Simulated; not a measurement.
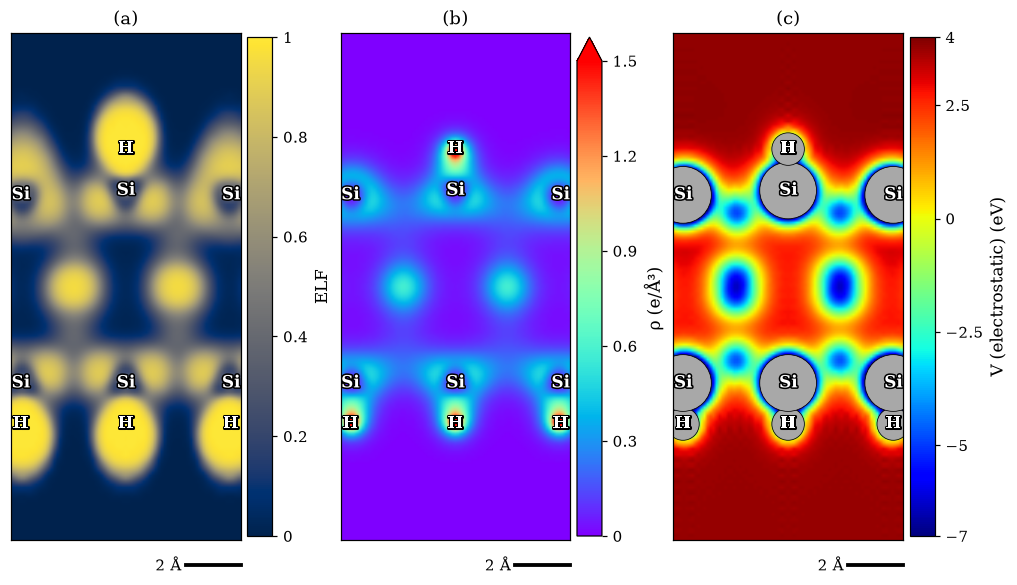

Figure 1: Si$_{24}$H$_{5}$ (slab). (a) electron localisation function; (b) valence charge density (pseudo); (c) electrostatic potential energy of an electron on the (100) plane of the calculation cell, a cut from vacuum to vacuum. Grey discs cover the atomic cores in the potential map.

Relaxed with some atoms held in place (force components of up to 0.4 eV/Å remain on those); the program warned that a starting moment wasn't kept; spin-polarised, but the moments vanished.

Theory: DFT LDA, scalar-relativistic, plane waves, PAW.

Core electrons are frozen (PAW), and the valence fields are smoothed inside the atomic spheres.

Interpret the plot.

- The plane passes through H and Si nuclei.
- Si–H (1.49 Å): ρ is about 0.72 e/Å³ halfway; the ELF climbs to about 1 towards the hydrogen, as it does in any bond to H (an ordinary covalent bond to hydrogen).
- The density dies away to nearly zero in the vacuum.
- Outside the cores the potential energy rises away from the atoms and is highest in the vacuum; its zero is arbitrary.

The LDA relaxation behind this (29 atoms in its input) needed 19 min on 2 threads of Arm Neoverse N1, with a peak memory of 2.3 GiB. The command was `dft run input.yaml --threads 2 --pin off --max-ram 5120MiB --backend cpu --events-out ev --progress --plain --runs-dir out`. The host was shared, and the program was a development build.
